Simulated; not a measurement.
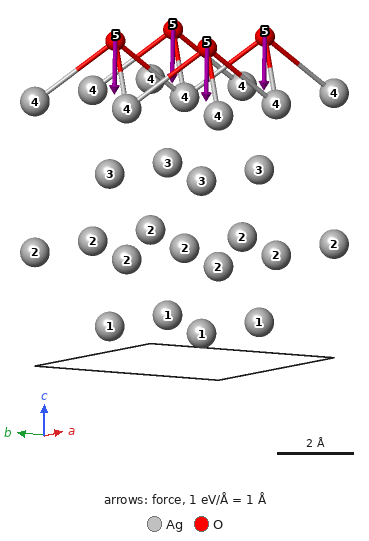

Starting geometry of a slab of composition Ag4O with the computed forces as purple arrows. The picture is a ball-and-stick view of the 2 × 2 repeat of the cell, outlined in the plane, without the vacuum, seen from a free direction.

4 atoms are held fixed.

Method: DFT PBEsol, scalar-relativistic, plane waves, PAW; settings changed.

Input file:
```yaml
crystal:
  lattice:
    - [2.8669036825, 0.0, 0.0]
    - [0.0, 2.8669036825, 0.0]
    - [0.0, 0.0, 25.0816211046]
  atoms:
    - { symbol: Ag, position: [0.5, 0.5, 0.3388935654] }
    - { symbol: Ag, position: [0.0, 0.0, 0.4197179677] }
    - { symbol: Ag, position: [0.5, 0.5, 0.500816276] }
    - { symbol: Ag, position: [0.0, 0.0, 0.5799214924] }
    - { symbol: O, position: [0.3333333333, 0.3333333333, 0.6453080156] }
basis:
  ecutwfc: 420
  xc_grid: 2
kpoints:
  mp_grid: { grid: [10, 10, 1] }
hamiltonian:
  xc: pbesol
scf:
  occupations: { method: gaussian, width: 0.05 }
output:
  forces: true
  eigenvalues: true
relax:
  adjacent_minimum: "off"
  f_tol: 0.02
  max_steps: 25
  constraints: [{ sites: [0, 1, 2, 3] }, { site: 4, fix: xy }]
efield:
  axis: 3
  dipole_correction: true
  ramp_width: 0.04
```

Run as
```bash
dft run input.yaml --threads 2 --pin off --max-ram 5120MiB --backend cpu --events-out ev --progress --plain --runs-dir out
```

Question: Is this structure relaxed? If not, where do the atoms go?

Answer: It isn't relaxed: the largest force vector, on O5, is 1.46 eV/Å. The atoms end up moving mostly along the starting forces (cosine between the two patterns 1.00). O5 moves most: 0.32 Å along the normal (−c). Ag stays in place. The cell stays as it was. Among the contacts that change: Ag4–O5 2.125 → 1.890 Å, Ag4–O5 (another image) 2.694 → 2.512 Å. Over 4 geometry steps the energy falls by 0.286 eV per cell of the calculation. Largest force component left free by the constraints: 1.5 eV/Å at the start, 0.0004 eV/Å at the end.

Timing: the run behind this (5 atoms in its input) took 35 s of wall time on 2 threads of Intel Xeon 6975P-C (Granite Rapids), with a peak memory of 0.6 GiB. The host was shared with other jobs. The program was a development build.
